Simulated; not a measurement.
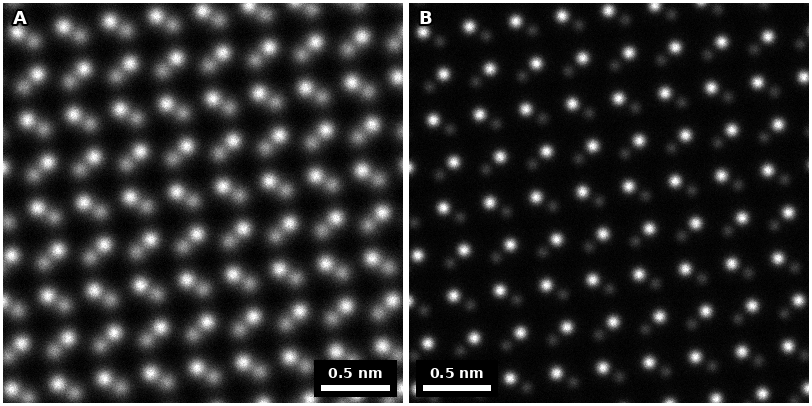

Two simulated images of the same area of AlAs (P6_3mc, No. 186) along [100], with a probe of 0.71 Å. One is incoherent Z contrast (Z^1.7 per atom), the other the projected potential of neutral atoms blurred by the probe (iDPC-like, thin sample). Brightness is counted from the darkest point of the image. Shot noise was added. Structure: coordinates from a relaxation in a fixed cell with DFT PBE, scalar-relativistic, plane waves, PAW.

**Which panel is which, and how can one tell?**

B is the Z-contrast image and A the potential image. The columns of 1 Al per repeat reach about 21 % of the brightest peak (1 As) in B but about 58 % in A, mainly since the potential grows much more slowly with atomic number.

Cost: the PBE relaxation behind this (4 atoms in its input) took 10 s (wall time) on one thread of Arm Neoverse V2. The host was shared, and the program was a development build.
